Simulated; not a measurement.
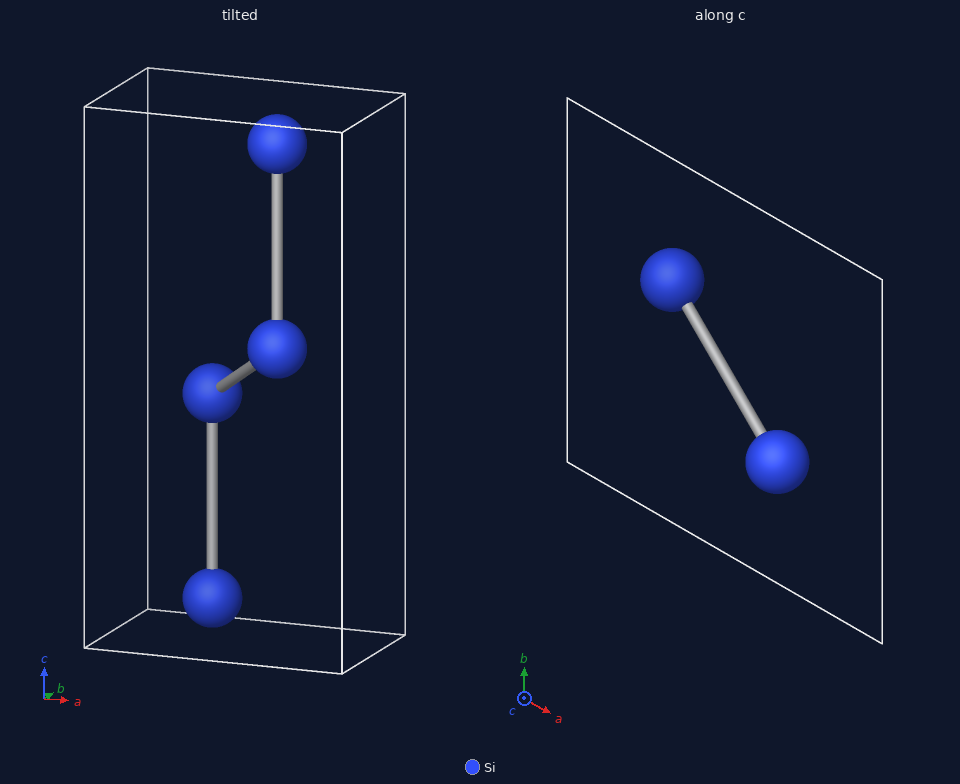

A ball-and-stick picture of a crystal structure, seen slightly off an axis and along the c axis. The frame is the conventional unit cell; atoms at its boundary are shown with their periodic copies.

Si, hexagonal diamond (lonsdaleite type), space group P6_3/mmc (No. 194), a = 3.832 Å, b = 3.832 Å, c = 6.144 Å, α = 90.00°, β = 90.00°, γ = 120.00°. Origin of the cell: a structure listed in the Materials Project. The cell was then strained or its atoms displaced on purpose. It was the input of a calculation with the program.

This one geometry was computed with an electronic-structure code (DFT, plane waves, PAW) at three levels of theory: PBE, r2SCAN and HSE06. It was relaxed with r2SCAN and then strained.

Question: How does the band gap change with the level of theory?

Answer: PBE: a gap of 0.25 eV, indirect; r2SCAN: a gap of 0.43 eV, indirect; HSE06: a gap of 0.79 eV, indirect.

Question: Collect the results in a table.

Answer:
| level | cutoff (eV) | k-mesh of the run's cell | gap (eV) | pressure (GPa) |
| --- | --- | --- | --- | --- |
| PBE | 420 | 12×12×4 | 0.25 | 4.5 |
| r2SCAN | 500 | 12×12×4 | 0.43 | 3.4 |
| HSE06 | 420 | 6×6×4 | 0.79 | 3.2 |

Gaps are taken on the k-mesh, the band path or extra points of each run.

Wall times with 4 atoms in the input: PBE single point, 2 s; r2SCAN single point, 5.4 s; HSE06 single point, 62 s. They ran on 4 threads of Arm Neoverse N1. Launch command: `dft run input.yaml --threads 4 --pin off --max-ram 3686MiB --backend cpu --events-out ev --progress --plain --runs-dir out`. This isn't a like-for-like benchmark. The hosts were shared, and the program was a development build.
